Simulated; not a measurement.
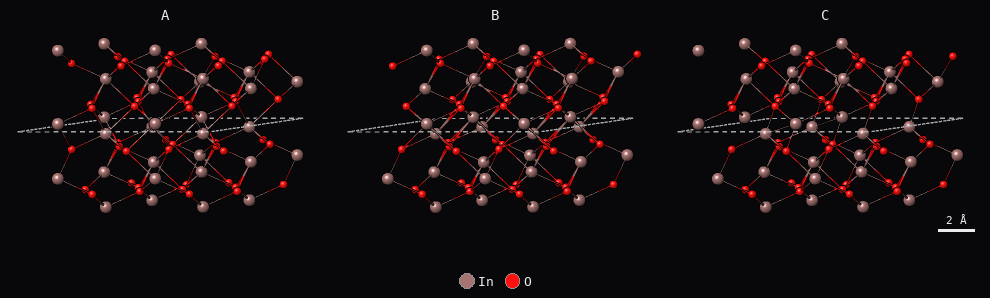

A scan of solid In$_{2}$O$_{3}$ (R-3c) along one coordinate. Style: ball-and-stick. Shown: the layers on both sides of the dashed plane, from the side, nearly along that plane.

Theory: DFT r2SCAN, scalar-relativistic, plane waves, PAW. Set-up: plane-wave cutoff 500 eV; k-point mesh 6 × 6 × 3; occupations gaussian; smearing width 0.05 eV; no spin polarisation. Energies (free energies at the smearing named) are counted from the relaxed crystal.

### What is being scanned?

The crystal above a cut along the (0 0 1) plane of the conventional cell (between a plane of In below and one of In above, 0.69 Å apart) is slid rigidly by fractions of an in-plane lattice vector 5.51 Å long (a generalised stacking fault). In the frames the slip is 0.00 (A), 0.40 (B), 0.80 (C). One cut stands in each cell, which starts 9.7 Å high; nothing is relaxed, and the dashed outline marks the cut. Their energies are 0 mJ/m², 9143 mJ/m², 5490 mJ/m².

Cost: 8 of the runs behind this (r2SCAN single point; inputs of 20 atoms) took 2.6 to 4.4 min of wall time each (median 3.4 min), on 2 threads of Arm Neoverse N1. The hosts were shared with other jobs. The program was a development build.
